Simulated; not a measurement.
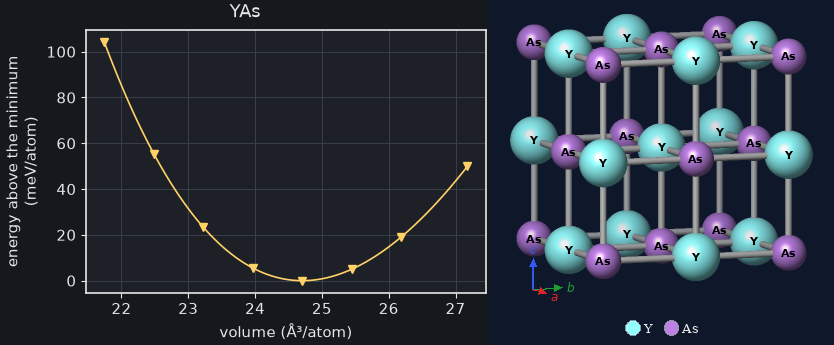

The plot gives the computed energy above the minimum against volume for YAs, space group Fm-3m (No. 225). The conventional cell is drawn beside the plot.

Cell as given: a = 4.119 Å, b = 4.119 Å, c = 4.119 Å, α = 60.00°, β = 60.00°, γ = 60.00°; 2 atoms.

Method: third-order Birch-Murnaghan fit to density functional energies at scaled volumes of the given relaxed cell, shape and atoms relaxed at each volume (as far as symmetry leaves them free); energies count from the fitted minimum; plane waves with PAW datasets, Γ-centred k mesh. Level: PBE, no spin polarisation.

wave cutoff 420 eV; k mesh 12×12×12; occupations Gaussian; smearing width 0.1 eV.

This calculation gives: equilibrium volume 24.71 Å³/atom and bulk modulus 76.0 GPa.

Now As is replaced by P on all its sites, which gives YP in the same structure. The second calculation uses k mesh 14×14×14. What happens?

The equilibrium volume falls from 24.71 to 22.79 Å³/atom (−7.8 %) and the bulk modulus rises from 76.0 to 85.5 GPa (+12 %).

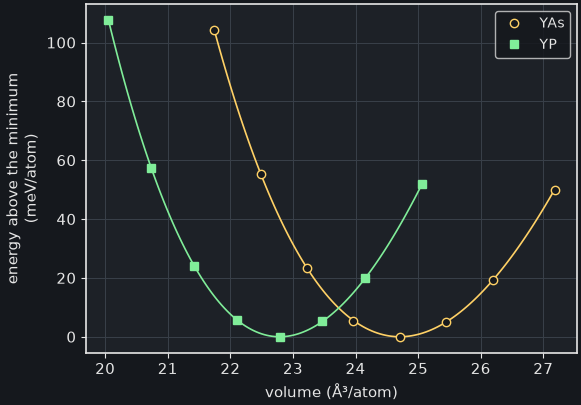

The two results together.

V0 and the bulk modulus come from third-order Birch–Murnaghan fits.

Wall time of the runs with 2 atoms in the input, where recorded: PBE single point (14 runs), 3 to 4.6 s each; PBE cell relaxation (2 runs), 15 s each. They ran on one thread of Arm Neoverse V1. Each time covers all that its run computed. The hosts were shared, and the program was a development build.
